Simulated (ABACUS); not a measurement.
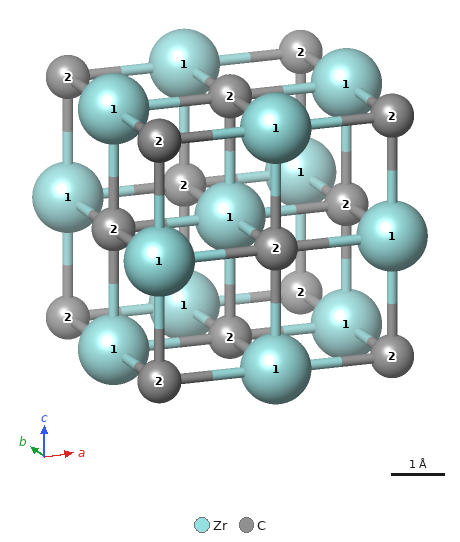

Fig. 1: The structure as given in the input (ball-and-stick view of the cell 4 times as large as that of the calculation, set on its symmetry axes, seen slightly off an axis; atoms are numbered from 1 in the order of the input). An atom can appear more than once, as a periodic image. Near neighbours in the periodic cell (some may lie outside the picture): Zr has 6 C at 2.37 Å; C has 6 Zr at 2.37 Å.

**Geometry relaxation, with input and output: ZrC (part 1 of 2)**

ZrC (Fm-3m, 2 atoms in the cell), computed with Kohn-Sham DFT of a periodic cell, PBE, GBRV ultrasoft 1.5 PBE, no spin polarisation (ABACUS 3.10.1).

The structure derives from an entry of the Crystallography Open Database.

### What the program printed
```
ABACUS v3.10.1

               Atomic-orbital Based Ab-initio Computation at UStc

 ------------------------------------------------------------------------------------

 READING GENERAL INFORMATION
                           global_out_dir = OUT.ZrC/
                           global_in_card = INPUT
                               pseudo_dir = ./
                              orbital_dir =
                                    DSIZE = 4
                                    GSIZE = 1

 READING UNITCELL INFORMATION
                                    ntype = 2
                  lattice constant (Bohr) = 1.88973
              lattice constant (Angstrom) = 1

 READING ATOM TYPE 1
                               atom label = Zr
                      L=0, number of zeta = 1
                      L=1, number of zeta = 1
                      L=2, number of zeta = 1
             number of atom for this type = 1

 READING ATOM TYPE 2
                               atom label = C
                      L=0, number of zeta = 1
                      L=1, number of zeta = 1
                      L=2, number of zeta = 1
             number of atom for this type = 1

                        TOTAL ATOM NUMBER = 2
DIRECT COORDINATES
    atom                   x                   y                   z     mag                  vx                  vy                  vz
taud_Zr1            0.5000000000        0.5000000000        0.5000000000  0.0000        0.0000000000        0.0000000000        0.0000000000
taud_C1            0.0000000000        0.0000000000        0.0000000000  0.0000        0.0000000000        0.0000000000        0.0000000000

                          Volume (Bohr^3) = 178.534
                             Volume (A^3) = 26.4559

 Lattice vectors: (Cartesian coordinate: in unit of a_0)
                   +0              +2.365              +2.365
               +2.365                  +0              +2.365
               +2.365              +2.365                  +0
 Reciprocal vectors: (Cartesian coordinate: in unit of 2 pi/a_0)
            -0.211416           +0.211416           +0.211416
            +0.211416           -0.211416           +0.211416
            +0.211416           +0.211416           -0.211416
 The esolver type has been set to : ksdft_pw

                PAO radial cut off (Bohr) = 10

 Read in pseudopotential file is zr_pbe_v1.uspp.F.UPF
                     pseudopotential type = US
          exchange-correlation functional = PBE
                 nonlocal core correction = 1
                        valence electrons = 12
                                     lmax = 2
                           number of zeta = 5
                     number of projectors = 6
                           L of projector = 0
                           L of projector = 0
                           L of projector = 1
                           L of projector = 1
                           L of projector = 2
                           L of projector = 2
                PAO radial cut off (Bohr) = 10

 Read in pseudopotential file is c_pbe_v1.2.uspp.F.UPF
                     pseudopotential type = US
          exchange-correlation functional = PBE
                 nonlocal core correction = 1
                        valence electrons = 4
                                     lmax = 1
                           number of zeta = 2
                     number of projectors = 4
                           L of projector = 0
                           L of projector = 0
                           L of projector = 1
                           L of projector = 1
     initial pseudo atomic orbital number = 17

 SETUP THE ELECTRONS NUMBER
            electron number of element Zr = 12
      total electron number of element Zr = 12
             electron number of element C = 4
       total electron number of element C = 4
            AUTOSET number of electrons:  = 16
                           occupied bands = 8
                                   NBANDS = 12
                                   NLOCAL = 18

%%%%%%%%%%%%%%%%%%%%%%%%%%%%%%%%%%%%%%%%%%%%%%%%%%%%%%%%%%%%%%%%%%%%%%%%%%%%%%%%%%%%%%%%%%%%%%%%%%%%%%%%%%
 Warning: the number of valence electrons in pseudopotential > 4 for Zr: [Kr] 4d2 5s2
 Pseudopotentials with additional electrons can yield (more) accurate outcomes, but may be less efficient.
 If you're confident that your chosen pseudopotential is appropriate, you can safely ignore this warning.
%%%%%%%%%%%%%%%%%%%%%%%%%%%%%%%%%%%%%%%%%%%%%%%%%%%%%%%%%%%%%%%%%%%%%%%%%%%%%%%%%%%%%%%%%%%%%%%%%%%%%%%%%%

 SETUP THE PLANE WAVE BASIS
 energy cutoff for charge/potential (unit:Ry) = 160
            fft grid for charge/potential = [ 25, 25, 25 ]
                        fft grid division = [ 1, 1, 1 ]
        big fft grid for charge/potential = [ 36, 36, 36 ]
                                     nbxx = 46656
                                     nrxx = 15625

 SETUP PLANE WAVES FOR CHARGE/POTENTIAL
                    number of plane waves = 6081
                         number of sticks = 439

 PARALLEL PW FOR CHARGE/POTENTIAL
     PROC   COLUMNS(POT)             PW
        1            439           6081
 --------------- sum -------------------
        1            439           6081
                            number of |g| = 110
                                  max |g| = 14.4371
                                  min |g| = 0

 energy cutoff for dense charge/potential (unit:Ry) = 320
      fft grid for dense charge/potential = [ 36, 36, 36 ]
                                     nrxx = 46656

 SETUP PLANE WAVES FOR dense CHARGE/POTENTIAL
                    number of plane waves = 17153
                         number of sticks = 871

 PARALLEL PW FOR dense CHARGE/POTENTIAL
     PROC   COLUMNS(POT)             PW
        1            871          17153
 --------------- sum -------------------
        1            871          17153
                            number of |g| = 217
                                  max |g| = 28.7848
                                  min |g| = 0

----------- Double Check Mixing Parameters Begin ------------
mixing_type: broyden
mixing_beta: 0.7
mixing_gg0: 1
mixing_gg0_min: 0.1
mixing_ndim: 8
----------- Double Check Mixing Parameters End ------------

 LATTICE VECTORS: (CARTESIAN COORDINATE: IN UNIT OF A0)
                   +0              +2.365              +2.365
               +2.365                  +0              +2.365
               +2.365              +2.365                  +0
                       right hand lattice = 1
                                   NORM_A = 3.34462
                                   NORM_B = 3.34462
                                   NORM_C = 3.34462
                           ALPHA (DEGREE) = 60
                           BETA  (DEGREE) = 60
                           GAMMA (DEGREE) = 60

 The lattice vectors have been changed (STRU_SIMPLE.cif)

(for optimal symmetric configuration:)
                             BRAVAIS TYPE = 3
                     BRAVAIS LATTICE NAME = 03. Cubic F (face-centered)
                                    ibrav = 3
                                    IBRAV = 3
                                  BRAVAIS = FACE CENTERED CUBIC
                       LATTICE CONSTANT A = 4.73
Original cell was already a primitive cell.
                        ROTATION MATRICES = 48
              PURE POINT GROUP OPERATIONS = 48
                   SPACE GROUP OPERATIONS = 48
                              POINT GROUP = O_h
               POINT GROUP IN SPACE GROUP = O_h

 SETUP K-POINTS
                                    nspin = 1
                   Input type of k points = Monkhorst-Pack(Gamma)
                                   nkstot = 512
                       right hand lattice = 1
(for reciprocal lattice: )
                             BRAVAIS TYPE = 2
                     BRAVAIS LATTICE NAME = 02. Cubic I (body-centered)
                                    ibrav = 2
                       right hand lattice = 1
(for k-lattice: )
                             BRAVAIS TYPE = 2
                     BRAVAIS LATTICE NAME = 02. Cubic I (body-centered)
                                    ibrav = 2
                       right hand lattice = 1
                        ROTATION MATRICES = 48
                               nkstot_ibz = 29
K-POINTS REDUCTION ACCORDING TO SYMMETRY
     IBZ    DIRECT_X    DIRECT_Y    DIRECT_Z  WEIGHT  ibz2bz
       1  0.00000000  0.00000000  0.00000000  0.0020       0
       2  0.12500000  0.12500000  0.12500000  0.0156       1
       3  0.25000000  0.25000000  0.25000000  0.0156       2
       4  0.37500000  0.37500000  0.37500000  0.0156       3
       5  0.50000000  0.50000000  0.50000000  0.0078       4
       6  0.12500000  0.12500000  0.00000000  0.0117       9
       7  0.25000000  0.25000000  0.12500000  0.0469      10
       8  0.37500000  0.37500000  0.25000000  0.0469      11
       9  0.50000000  0.50000000  0.37500000  0.0469      12
      10  0.50000000  0.37500000  0.37500000  0.0469      13
      11  0.37500000  0.25000000  0.25000000  0.0469      14
      12  0.12500000  0.12500000  0.25000000  0.0234      15
      13  0.25000000  0.25000000  0.00000000  0.0117      18
      14  0.37500000  0.37500000  0.12500000  0.0469      19
      15  0.50000000  0.50000000  0.25000000  0.0469      20
      16 -0.37500000  0.37500000  0.37500000  0.0469      21
      17  0.50000000  0.25000000  0.25000000  0.0234      22
      18  0.37500000  0.37500000  0.00000000  0.0117      27
      19  0.50000000  0.50000000  0.12500000  0.0469      28
      20 -0.25000000  0.37500000  0.37500000  0.0234      29
      21  0.50000000  0.50000000  0.00000000  0.0059      36
      22  0.37500000  0.25000000  0.12500000  0.0469      83
      23  0.50000000  0.37500000  0.25000000  0.0938      84
      24  0.50000000  0.37500000 -0.37500000  0.0469      85
      25  0.50000000  0.37500000  0.12500000  0.0469      92
      26  0.50000000  0.37500000 -0.25000000  0.0938      93
      27 -0.37500000  0.37500000  0.25000000  0.0469      94
      28 -0.12500000  0.50000000  0.37500000  0.0234     101
      29  0.50000000  0.25000000 -0.25000000  0.0117     166

                               nkstot now = 29
[... K-POINTS DIRECT COORDINATES: 29 rows ...]

           k-point number in this process = 8
       minimum distributed K point number = 7
[... stars of the k points ...]

[... K-POINTS CARTESIAN COORDINATES: 8 rows ...]

[... K-POINTS DIRECT COORDINATES: 8 rows ...]

 SETUP PLANE WAVES FOR WAVE FUNCTIONS
     energy cutoff for wavefunc (unit:Ry) = 40
              fft grid for wave functions = [ 25, 25, 25 ]
                    number of plane waves = 965
                         number of sticks = 127

 PARALLEL PW FOR WAVE FUNCTIONS
     PROC   COLUMNS(POT)             PW
        1            127            965
 --------------- sum -------------------
        1            127            965

 SETUP NONLOCAL PSEUDOPOTENTIALS IN PLANE WAVE BASIS
 Zr non-local projectors:
 projector 1 L=0
 projector 2 L=0
 projector 3 L=1
 projector 4 L=1
 projector 5 L=2
 projector 6 L=2
 C non-local projectors:
 projector 1 L=0
 projector 2 L=0
 projector 3 L=1
 projector 4 L=1
      TOTAL NUMBER OF NONLOCAL PROJECTORS = 26

 Init Non-Local PseudoPotential table :
 Init Non-Local-Pseudopotential done.

                                     npwx = 778

 Make real space PAO into reciprocal space.
       max mesh points in Pseudopotential = 709
     dq(describe PAO in reciprocal space) = 0.01
                                    max q = 1272

 number of pseudo atomic orbitals for Zr is 5
WARNING: norm of atomic wavefunction # 3 of atomic type Zr is 0.999925, renormalized
WARNING: norm of atomic wavefunction # 4 of atomic type Zr is 0.999537, renormalized
WARNING: norm of atomic wavefunction # 5 of atomic type Zr is 0.987053, renormalized

 number of pseudo atomic orbitals for C is 2
WARNING: norm of atomic wavefunction # 2 of atomic type C is 0.99999, renormalized

 -------------------------------------------
 STEP OF RELAXATION : 1
 -------------------------------------------
                                 init_chg = atomic

 PW ALGORITHM --------------- ION=   1  ELEC=   1--------------------------------

 Density error is 0.609480661351
                          Error Threshold = 0.01
----------------------------------------------------------
     Energy           Rydberg                 eV
----------------------------------------------------------
 E_KohnSham     -110.4876015666      -1503.2609396594
 E_Harris       -111.9089193328      -1522.5989599482
 E_Fermi        1.0010978232         13.6206346504
----------------------------------------------------------

 PW ALGORITHM --------------- ION=   1  ELEC=   2--------------------------------

 Density error is 0.773771029007
                          Error Threshold = 0.00380925413345
----------------------------------------------------------
     Energy           Rydberg                 eV
----------------------------------------------------------
 E_KohnSham     -110.6412257307      -1505.3511036420
 E_Harris       -109.5903562965      -1491.0532914822
 E_Fermi        1.1223866035         15.2708531668
----------------------------------------------------------

 PW ALGORITHM --------------- ION=   1  ELEC=   3--------------------------------

 Density error is 0.00252349889776
                          Error Threshold = 0.00380925413345
----------------------------------------------------------
     Energy           Rydberg                 eV
----------------------------------------------------------
 E_KohnSham     -110.7687341134      -1507.0859441892
 E_Harris       -110.9120252716      -1509.0355204138
 E_Fermi        1.0804329955         14.7000450459
----------------------------------------------------------

 PW ALGORITHM --------------- ION=   1  ELEC=   4--------------------------------

 Density error is 0.000197843651164
                          Error Threshold = 1.5771868111e-05
----------------------------------------------------------
     Energy           Rydberg                 eV
----------------------------------------------------------
 E_KohnSham     -110.7692918459      -1507.0935325288
 E_Harris       -110.7980816626      -1507.4852380812
 E_Fermi        1.0766984585         14.6492340631
----------------------------------------------------------

 PW ALGORITHM --------------- ION=   1  ELEC=   5--------------------------------

 Density error is 1.89490524543e-05
                          Error Threshold = 1.23652281978e-06
----------------------------------------------------------
     Energy           Rydberg                 eV
----------------------------------------------------------
 E_KohnSham     -110.7693023516      -1507.0936754668
 E_Harris       -110.7520376968      -1506.8587777866
 E_Fermi        1.0759363833         14.6388654986
----------------------------------------------------------

 PW ALGORITHM --------------- ION=   1  ELEC=   6--------------------------------

 Density error is 7.92963688762e-07
                          Error Threshold = 1.18431577839e-07
----------------------------------------------------------
     Energy           Rydberg                 eV
----------------------------------------------------------
 E_KohnSham     -110.7693052813      -1507.0937153266
 E_Harris       -110.7704008413      -1507.1086211857
 E_Fermi        1.0764237870         14.6454969662
----------------------------------------------------------
```

Command: `OMP_NUM_THREADS=1 mpirun -np 4 abacus > log`.
